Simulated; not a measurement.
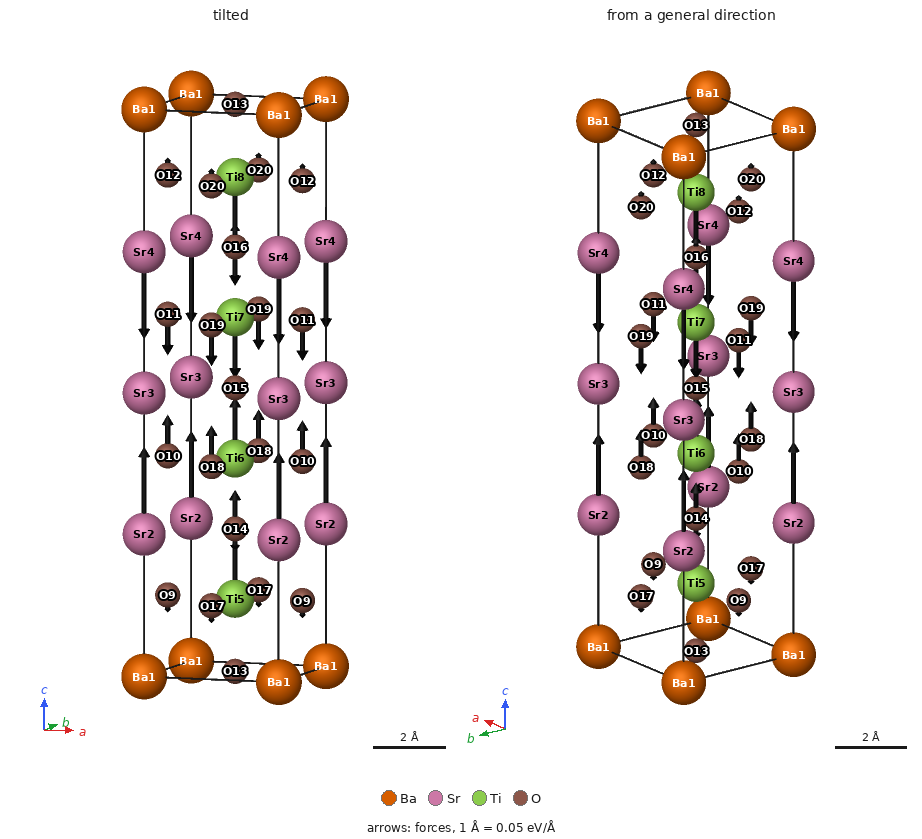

Drawn in the spheres-only manner and seen slightly off an axis and from a general direction. The lines enclose the simulation cell; boundary atoms appear with their images. The arrows are the computed forces on the atoms.

System: BaSr$_{3}$Ti$_{4}$O$_{12}$. Run with an electronic-structure code, DFT r2SCAN, scalar-relativistic, plane waves, PAW and these settings: plane-wave cutoff 500 eV, an 8×8×2 k-point mesh, Gaussian smearing of 0.02 eV, no spin polarisation.

Q: Would an optimiser stop at this geometry?

A: No. The atoms still feel forces of up to about 0.13 eV/Å, above a usual threshold of 0.01 to 0.03 eV/Å.

Q: On which atom is the force largest?

A: Ti5 and Ti8, about 0.13 eV/Å.

The structure comes from a structure listed in the Materials Project. Earlier steps of the study, as a rule a relaxation of our own, may have changed the cell and positions, so they can lie some per cent off the listed ones. It was the input of a calculation with the program.

Run time: the r2SCAN single point behind this (20 atoms in its input) took 58 s on 4 threads of Intel Xeon at 2.5 GHz (Skylake/Cascade Lake), with a peak memory of 1.8 GiB. The host was shared with other jobs. The program was a development build.
